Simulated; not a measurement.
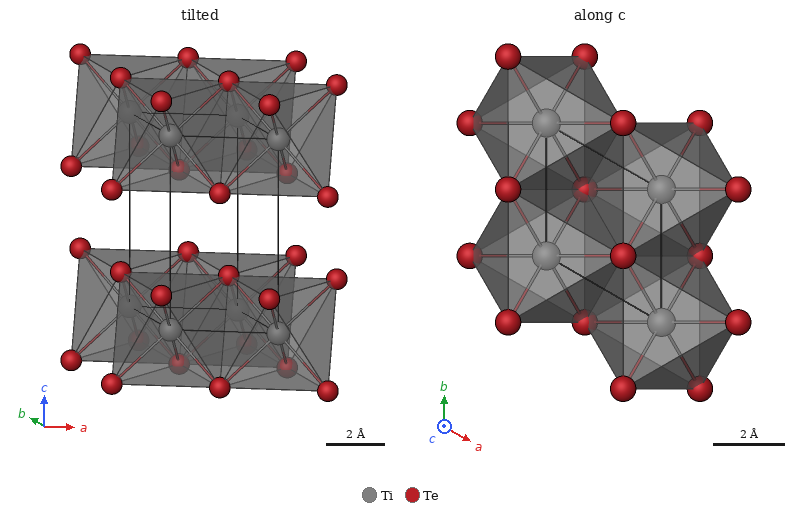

View slightly off an axis and along the c axis, drawn as a polyhedral model. The conventional unit cell is outlined; an atom on or near a face, edge or corner is repeated at each equivalent position. Some neighbours outside the box are added.

TiTe2, cadmium iodide (CdI₂, 1T) type, space group P-3m1 (No. 164), a = 3.769 Å, b = 3.769 Å, c = 6.898 Å, α = 90.00°, β = 90.00°, γ = 120.00°. Origin of the cell: a structure as deposited in the Crystallography Open Database. Earlier steps of the study may have refined or changed the cell and positions. It was run through an electronic-structure code as a DFT input.

This one geometry was computed with an electronic-structure code (DFT, plane waves, PAW) at three levels of theory: PBE with spin-orbit coupling, PBE and LDA.

**Which level gives the highest pressure at this volume, and what does that say about its equilibrium volume?**

Highest: PBE with spin-orbit coupling (0.1 GPa) and PBE (0.0 GPa), which points to the largest equilibrium volume. Lowest, with the smallest volume: LDA (-4.7 GPa). Levels within 0.5 GPa of each other can't be told apart.

**How does the band gap change with the level of theory?**

All levels give a metal.

**Collect the results in a table.**

| level | cutoff (eV) | k-mesh of the run's cell | gap (eV) | pressure (GPa) |
| --- | --- | --- | --- | --- |
| PBE with spin-orbit coupling | 420 | 12×12×8 | metal | 0.1 |
| PBE | 420 | 12×12×8 | metal | 0.0 |
| LDA | 420 | 12×12×8 | metal | -4.7 |

Gaps are taken on the k-mesh, the band path or extra points of each run.

Wall-clock times with 3 atoms in the input: PBE single point, 45 s; LDA single point, 46 s; PBE single point with spin-orbit coupling, 2 min. They ran on one thread of Intel Xeon 6975P-C (Granite Rapids). Launch command: `dft run input.yaml --threads 1 --pin off --max-ram 2560MiB --backend cpu --events-out ev --progress --plain --runs-dir out`. Each time covers all that its run computed. The hosts were shared, so the times are rough. The program was a development build.
